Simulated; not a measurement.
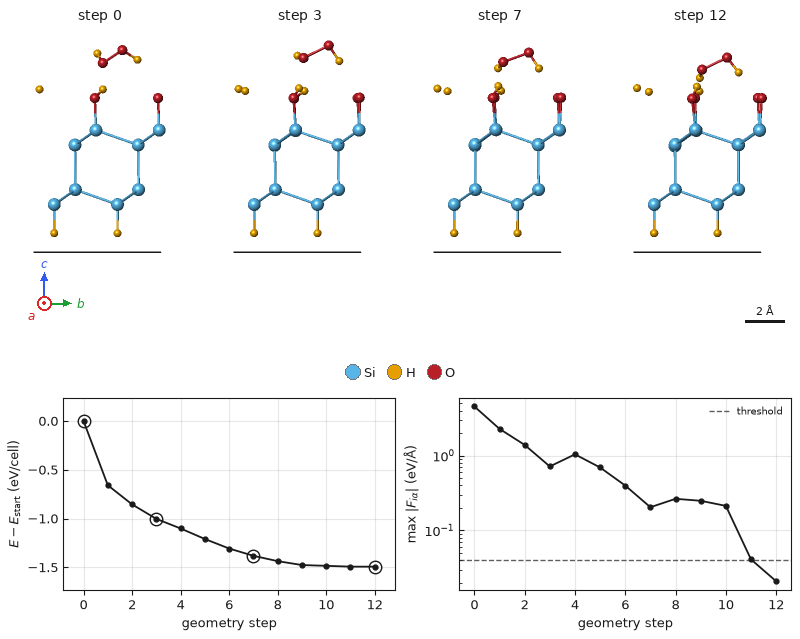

Frames of a constrained relaxation of a slab of composition Si₈H₅O₃ (cut from the Fd-3m phase), marked on the history of the run. Style: ball-and-stick. Shown: the cell of the calculation, outlined in the plane, without the vacuum (origin shifted), along the a axis.

Case: 1 H2O2 a cell, flat, over a bridge H-H site. The slab is the (1 1 1) face of Si with H2O2 on it. 8 atoms are held fixed.

Method: DFT PBE+D3(BJ), scalar-relativistic, plane waves, PAW. Set-up: plane-wave cutoff 420 eV; k-point mesh 3 × 3 × 1; occupations gaussian; smearing width 0.05 eV; no spin polarisation; dipole correction; atoms relaxed in a fixed cell; force threshold 0.04 eV/Å; at most 100 steps.

### Describe the path.

After 12 geometry steps the energy has fallen by 1.493 eV per cell of the calculation. Largest force component left free by the constraints: 4.5 eV/Å at the start, 0.021 eV/Å at the end. An H atom moves most: 1.49 Å at 31° to the normal (−c side). By element the largest moves are H 1.49 Å, O 0.90 Å, Si 0.06 Å. The cell doesn't change. Near-neighbour distances that change, for instance: O–O 1.317 → 1.456 Å, Si–Si 2.344 → 2.291 Å, H–O 0.972 → 1.008 Å, Si–Si 2.344 → 2.376 Å. Bond angles that change, for instance: Si–Si–O 105.3° → 99.4°, Si–Si–O 111.4° → 106.6°, Si–Si–O 105.3° → 109.4°. The run took 2.2 min on 4 threads of AMD EPYC 9R45 96-Core Processor (Zen 5), on a shared host, peak memory 2.7 GiB. From step 0 to 3: an O atom moves most (0.56 Å), energy −1.003 eV per cell of the calculation. From step 3 to 7: an H atom moves most (0.77 Å), energy −0.378 eV per cell of the calculation. From step 7 to 12: an H atom moves most (0.51 Å), energy −0.111 eV per cell of the calculation.

| step | E − E(0), meV/atom | largest force component, eV/Å |
| --- | --- | --- |
| 0 | 0.00 | 4.5387 |
| 1 | -20.57 | 2.2794 |
| 2 | -26.69 | 1.3902 |
| 3 | -31.34 | 0.7170 |
| 4 | -34.41 | 1.0413 |
| 5 | -37.78 | 0.6942 |
| 6 | -40.83 | 0.3979 |
| 7 | -43.16 | 0.2044 |
| 8 | -44.88 | 0.2649 |
| 9 | -46.12 | 0.2492 |
| 10 | -46.37 | 0.2131 |
| 11 | -46.64 | 0.0410 |
| 12 | -46.64 | 0.0210 |

Limits of the set-up: the periodic images lie only 7.7 Å apart, so the values are limited by the cell's size.
